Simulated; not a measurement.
Cell and atoms:

```cif
data_structure
_symmetry_space_group_name_H-M 'P 1'
_symmetry_Int_Tables_number 1
_cell_length_a 4.9578
_cell_length_b 4.9578
_cell_length_c 3.3878
_cell_angle_alpha 90.000
_cell_angle_beta 90.000
_cell_angle_gamma 90.000
_cell_volume 83.27
loop_
_atom_site_label
_atom_site_type_symbol
_atom_site_fract_x
_atom_site_fract_y
_atom_site_fract_z
_atom_site_occupancy
Pb1 Pb 0.00000 0.00000 0.00000 1
Pb2 Pb 0.50000 0.50000 0.50000 1
O1 O 0.30670 0.30670 0.00000 1
O2 O 0.19330 0.80670 0.50000 1
O3 O 0.69330 0.69330 0.00000 1
O4 O 0.80670 0.19330 0.50000 1
```

Describe what this structure looks like.

Answer. It has the composition PbO₂. The atoms follow space group P4_2/mnm (No. 136); the Bravais lattice is primitive tetragonal. In terms of structure types, this is rutile. With Z = 2, the cell contains 2 Pb, 4 O. Pb is surrounded by six O in a distorted octahedral arrangement at 2.15 to 2.17 Å. O bonds to three Pb at 2.15 to 2.17 Å. The bonds build a three-dimensional framework.

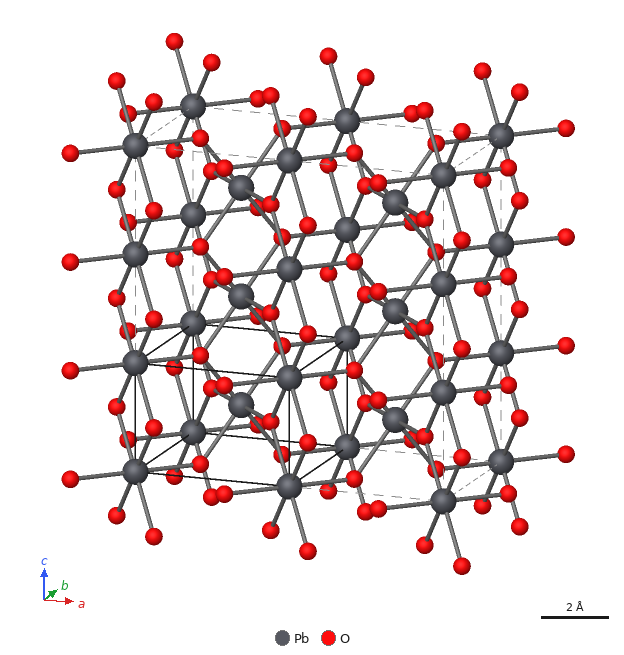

The structure above is drawn in ball-and-stick style and viewed slightly off an axis. 2×1×3 cells are drawn; the solid outline is the conventional unit cell. Some neighbours outside the box are added.

Origin of the cell: a structure as deposited in the Crystallography Open Database. Earlier steps of the study may have refined or changed the cell and positions. It went into a calculation with the program.

At this level of theory the cell isn't at rest (compressed, at 9 GPa), so its distances can differ from those at equilibrium, the more so the softer the solid.

The run behind this (6 atoms in its input) took 20 s of wall time on 2 threads (processor not recorded). The program was a development build.
